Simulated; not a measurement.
System: Ga8Sb8H2CCl2 (slab).

Input

```
crystal:
  lattice:
    - [8.6680824697, 0.0, 0.0]
    - [-4.3340412349, 7.5067796209, 0.0]
    - [0.0, 0.0, 24.2350123123]
  atoms:
    - { symbol: Sb, position: [0.5, 0.0, 0.3301009258] }
    - { symbol: Sb, position: [0.5, 0.5, 0.3301009258] }
    - { symbol: Sb, position: [0.0, 0.0, 0.3301009258] }
    - { symbol: Sb, position: [0.0, 0.5, 0.3301009258] }
    - { symbol: Ga, position: [0.1666666667, 0.8333333333, 0.3666052382] }
    - { symbol: Ga, position: [0.1666666667, 0.3333333333, 0.3666052382] }
    - { symbol: Ga, position: [0.6666666667, 0.8333333333, 0.3666052382] }
    - { symbol: Ga, position: [0.6666666667, 0.3333333333, 0.3666052382] }
    - { symbol: Sb, position: [0.6666666667, 0.8333333333, 0.4824330698] }
    - { symbol: Sb, position: [0.6666666667, 0.3333333333, 0.4824330698] }
    - { symbol: Sb, position: [0.1666666667, 0.8333333333, 0.4824330698] }
    - { symbol: Sb, position: [0.1666666667, 0.3333333333, 0.4824330698] }
    - { symbol: Ga, position: [0.3333333333, 0.6666666667, 0.5137110301] }
    - { symbol: Ga, position: [0.3333333333, 0.1666666667, 0.5137110301] }
    - { symbol: Ga, position: [0.8333333333, 0.6666666667, 0.5137110301] }
    - { symbol: Ga, position: [0.8333333333, 0.1666666667, 0.5137110301] }
    - { symbol: Cl, position: [-0.1019826223, 0.6882476967, 0.6377382005] }
    - { symbol: C, position: [-0.0748517459, 0.4980399191, 0.6377382005] }
    - { symbol: Cl, position: [-0.2876397007, 0.3015668707, 0.6377382005] }
    - { symbol: H, position: [0.0, 0.5, 0.6003625231] }
    - { symbol: H, position: [0.0, 0.5, 0.6751138778] }
basis:
  ecutwfc: 420
kpoints:
  mp_grid: { grid: [3, 3, 1] }
hamiltonian:
  xc: pbe
  dispersion: d3bj
scf:
  occupations: { method: gaussian, width: 0.1 }
output:
  forces: true
  eigenvalues: true
  write_density: true
  write_potential: true
  elf: true
  volumetric_format: npy
relax:
  adjacent_minimum: "off"
  f_tol: 0.04
  max_steps: 100
  constraints: [{ sites: [0, 1, 2, 3, 4, 5, 6, 7] }]
efield:
  axis: 3
  dipole_correction: true
  ramp_width: 0.04
```

Command:

```sh
dft run input.yaml --threads 4 --pin off --max-ram 10240MiB --backend cpu --events-out ev --progress --plain --runs-dir out
```

The fields are those of the run's last geometry, not of the input's.

Theory: DFT PBE+D3(BJ), scalar-relativistic, plane waves, PAW.

What can the converged valence pseudo-density and electron localisation function tell about the bonding?

Answer. C–H (1.10 Å): ρ is about 2.1 e/Å³ halfway; the ELF climbs to about 1 towards the hydrogen, as it does in any bond to H (a covalent bond by its length).
C–Cl (1.79 Å): ρ at the midpoint is about 1.3 e/Å³; the ELF peaks at about 0.85 between the atoms.
Ga–Sb (2.62 Å): ρ is about 0.44 e/Å³ halfway; the ELF peaks at about 0.70 between the atoms.
Ga–Sb (2.65 Å): the density is about 0.41 e/Å³ at the midpoint; the ELF peaks at about 0.65 between the atoms.

Does the calculation make it a metal, or give it a gap?

Answer. It has no gap at the Fermi level in this calculation.

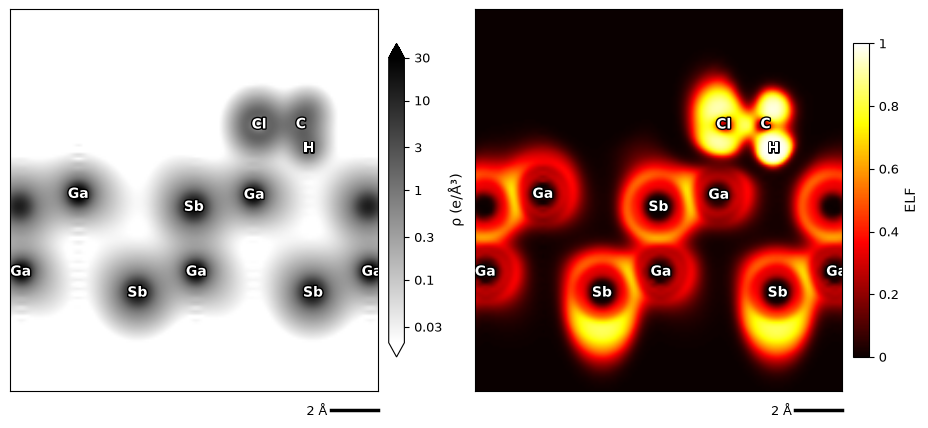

Computed valence pseudo-density and electron localisation function on the (110) plane of the calculation cell, a cut from vacuum to vacuum, in this order. Atoms just off the plane (Sb, 0.3 Å away and H, 0.5 Å away) can leave unmarked features too.

Core electrons are frozen (PAW), and the valence fields are smoothed inside the atomic spheres.

The PBE+D3(BJ) relaxation behind this (21 atoms in its input) needed 6.8 min on 4 threads of Intel Xeon Platinum 8488C (Sapphire Rapids), with a peak memory of 4.5 GiB. The host was shared with other jobs. The program was a development build.
